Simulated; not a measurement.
Given this structure:

```xyz
12
Lattice="3.6971 0.0000 0.0000 0.0000 5.2285 0.0000 0.0000 0.0000 24.2428" Properties=species:S:1:pos:R:3 pbc="T T T"
Zr    1.8486    2.6143    7.5000
S     1.8486    0.0000    7.5000
Zr    0.0000    0.0000    9.3486
S     0.0000    2.6143    9.3486
Zr    1.8486    2.6143   11.1971
S     1.8486    0.0000   11.1971
Zr    0.0000    0.0000   13.0457
S     0.0000    2.6143   13.0457
Zr    1.8486    2.6143   14.8942
S     1.8486    0.0000   14.8942
Zr    0.0000    0.0000   16.7428
S     0.0000    2.6143   16.7428
```

Give a crystallographic description of this input.

Answer. Chemical formula ZrS. Content of the cell: 6 Zr, 6 S (Z = 6). Zr takes three kinds of site: 2a with four S at 2.61 Å; 2a with six S in an octahedral arrangement at 2.61 Å; 2a with six S in an octahedral arrangement at 2.61 Å. S takes three kinds of site: 2b with four Zr at 2.61 Å; 2b with six Zr in an octahedral arrangement at 2.61 Å; 2b with six Zr in an octahedral arrangement at 2.61 Å. Some metal-metal contacts may not be counted. The contacts within bonding distance build ZrS layers parallel to (001).

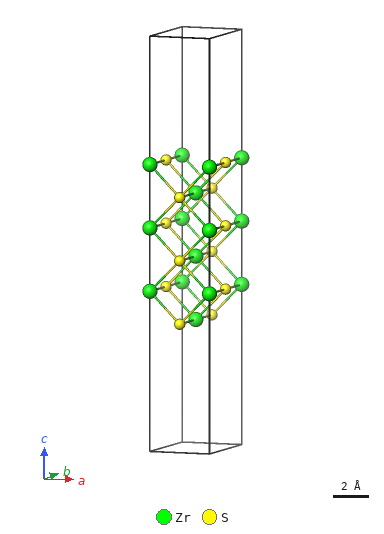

The figure gives a ball-and-stick picture of the atoms, viewed slightly off an axis. The simulation cell is drawn as a box. Colours: zirconium green, sulfur yellow.

It goes back to a structure based on an entry of the Crystallography Open Database, from which, or from its relaxed cell, a slab was cut. Earlier steps of the study, as a rule a relaxation of our own, may have changed the cell and positions, so they can lie some per cent off the listed ones. It went into a calculation with the program.

At this level of theory the run's own cell isn't at rest (forces up to 2.0 eV/Å), so its distances can differ from those at equilibrium, the more so the softer the solid.

The PBE single point behind this (12 atoms in its input) took 18 s on one thread of AMD EPYC 9R45 (Zen 5), with a peak memory of 0.86 GiB. The command was `dft run input.yaml --threads 1 --pin off --max-ram 2560MiB --backend cpu --events-out ev --progress --plain --runs-dir out`. The host was shared, so the time is rough. The program was a development build.
